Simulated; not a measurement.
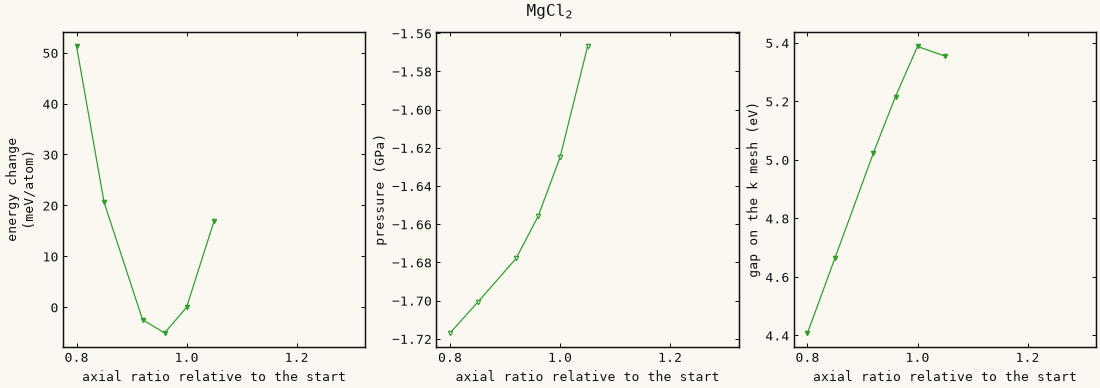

Plotted: energy change, pressure and gap on the k mesh against relative axial ratio for MgCl₂, space group R-3m (No. 166).

Starting cell:
```xyz
3
Lattice="1.7980 1.0381 5.8630 -1.7980 1.0381 5.8630 0.0000 -2.0762 5.8630" Properties=species:S:1:pos:R:3 pbc="T T T"
Mg    0.0000    0.0000    0.0000
Cl    0.0000    0.0000    4.3973
Cl    0.0000    0.0000   13.1918
```

How it was computed, with an electronic-structure code: deformation of a crystal at fixed volume, lengths along the axis scaled against those across it, fractional coordinates fixed, by plane-wave density functional theory with PAW datasets, free energies less that of the undisturbed cell, pressure positive in compression; scalar-relativistic. Level: PBE with D3(BJ), no spin polarisation.

wave cutoff 420 eV; k mesh 9×9×9; occupations Gaussian; smearing width 0.05 eV; k shift (0, 0, 0) (mesh steps); start as given; path axial; axis direction (0, 0, 1) (Cartesian unit vector).

The points at relative axial ratio 1.10, 1.20 and 1.30 are left out of the plot. What values does the calculation give there?

| axial ratio relative to the start | energy change (meV/atom) | pressure (GPa) | gap on the k mesh (eV) |
| --- | --- | --- | --- |
| 1.10 | 46 | −1.481 | 5.161 |
| 1.20 | 136 | −1.199 | 4.563 |
| 1.30 | 270 | −0.725 | 3.740 |

Keep in mind: odd k mesh can miss points on the zone edge; reference crystal is not relaxed; the atomic fractions, and in a volume scan the shape, are frozen while scaling, which makes layered, chain and framework solids too stiff.

Run times: 9 of the runs behind this (PBE+D3(BJ) single point; inputs of 3 atoms) needed 4.4 to 5.3 s of wall time each (median 4.8 s), on one thread (processor not recorded). Launch command: `dft run input.yaml --threads 1 --pin off --max-ram 1228MiB --backend cpu --events-out ev --progress --plain --runs-dir out`. The program was a development build.
